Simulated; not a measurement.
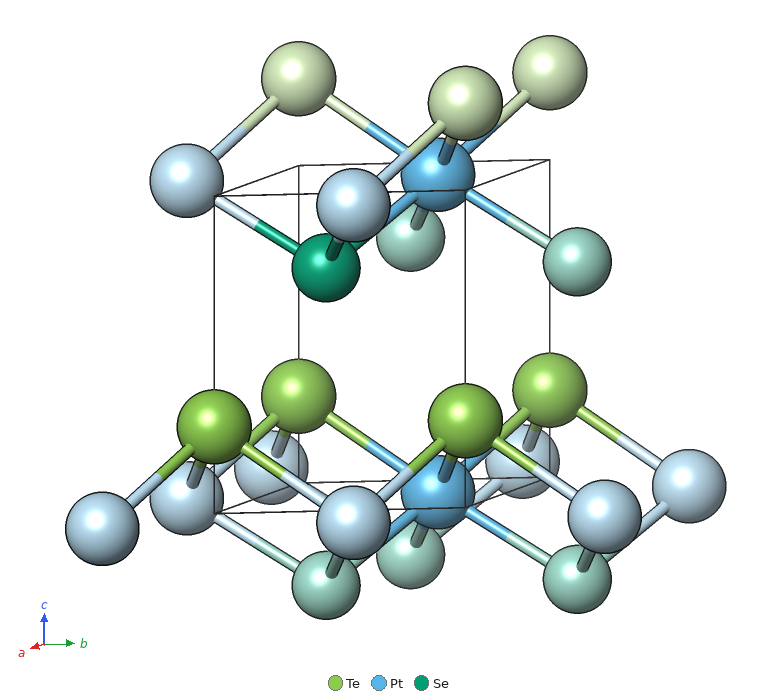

Ball-and-stick drawing of the structure, looking slightly off an axis. The conventional unit cell is outlined; an atom on or near a face, edge or corner is repeated at each equivalent position. Atoms just outside the outline that bond to atoms inside are added, in fainter colours.

TePtSe, space group P3m1 (No. 156), a = 3.923 Å, b = 3.923 Å, c = 4.911 Å, α = 90.00°, β = 90.00°, γ = 120.00°. Origin of the cell: a structure listed in the Materials Project. Earlier steps of the study may have refined or changed the cell and positions. A calculation with the program used it as input.

This one geometry was computed with an electronic-structure code (DFT, plane waves, PAW) at four levels of theory: PBEsol, PBE+D3(BJ) with spin-orbit coupling, r2SCAN and PBE+D3(BJ).

> Which level gives the highest pressure at this volume, and what does that say about its equilibrium volume?

Highest: r2SCAN (2.0 GPa), which points to the largest equilibrium volume. Lowest, with the smallest volume: PBEsol (-1.0 GPa). Levels within 0.5 GPa of each other can't be told apart.

> How does the band gap change with the level of theory?

All levels give a metal.

> Collect the results in a table.

| level | cutoff (eV) | k-mesh of the run's cell | gap (eV) | pressure (GPa) |
| --- | --- | --- | --- | --- |
| PBEsol | 420 | 12×12×8 | metal | -1.0 |
| PBE+D3(BJ) with spin-orbit coupling | 420 | 12×12×8 | metal | 0.1 |
| r2SCAN | 500 | 12×12×8 | metal | 2.0 |
| PBE+D3(BJ) | 420 | 12×12×8 | metal | 0.0 |

Gaps are taken on the k-mesh or band path of each run.

Wall time of the runs with 3 atoms in the input: PBE+D3(BJ) single point, 94 s; PBEsol single point, 97 s; r2SCAN single point, 2.7 min; PBE+D3(BJ) single point with spin-orbit coupling, 3.1 min. They ran on one thread (processor not recorded). This isn't a like-for-like benchmark. The program was a development build.
